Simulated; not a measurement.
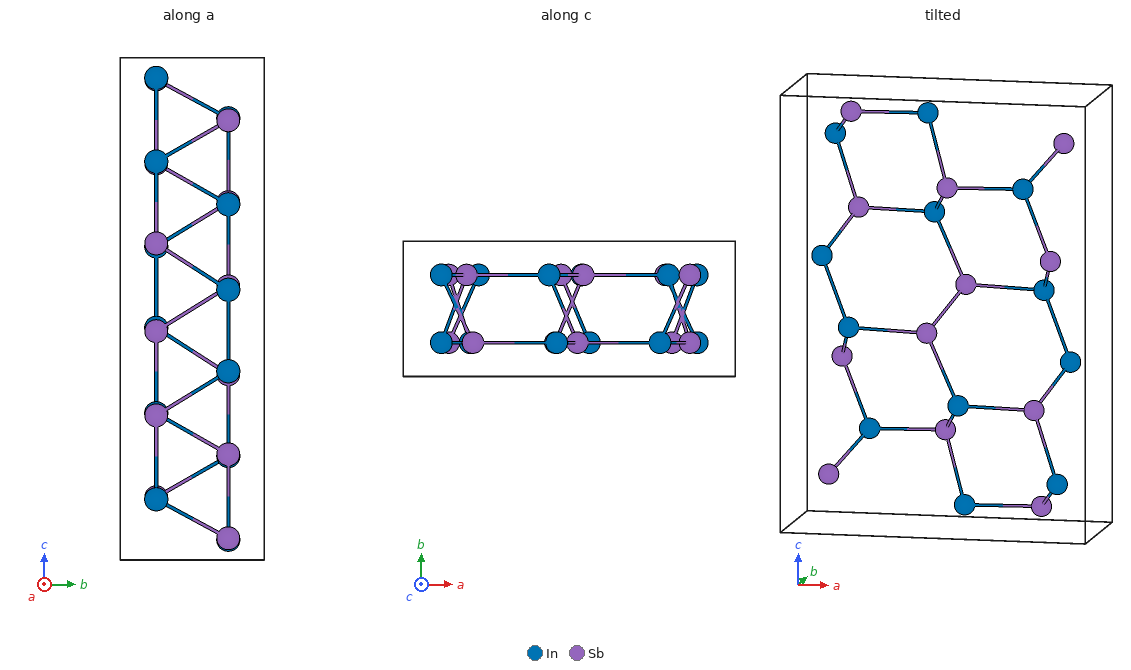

Ball-and-stick drawing of the structure, looking along the a axis, along the c axis and slightly off an axis. Atoms at the boundary of the conventional unit cell (the box) are drawn once for each face, edge or corner they touch.

Pairs joined by sticks: In–In up to 3.01 Å, In–Sb up to 3.56 Å, Sb–Sb up to 3.22 Å (cut-off distances).

Q: Count the atoms and give the formula.

A: InSb. The cell holds 12 In, 12 Sb, counting shared atoms by their share.

Q: Which Bravais lattice does it have?

A: Primitive monoclinic.

Q: Does the bonding give isolated units, chains, sheets or a framework?

A: The bonds build a three-dimensional framework.

Origin of the cell: a structure based on an entry of the Crystallography Open Database. Relaxation method: unnamed code, DFT PBEsol, scalar-relativistic, plane waves, PAW.

Cost: the PBEsol cell relaxation behind this (24 atoms in its input) took 4.6 min on 4 threads of AMD EPYC 9R45 (Zen 5), with a peak memory of 5.5 GiB. The host was shared, and the program was a development build.
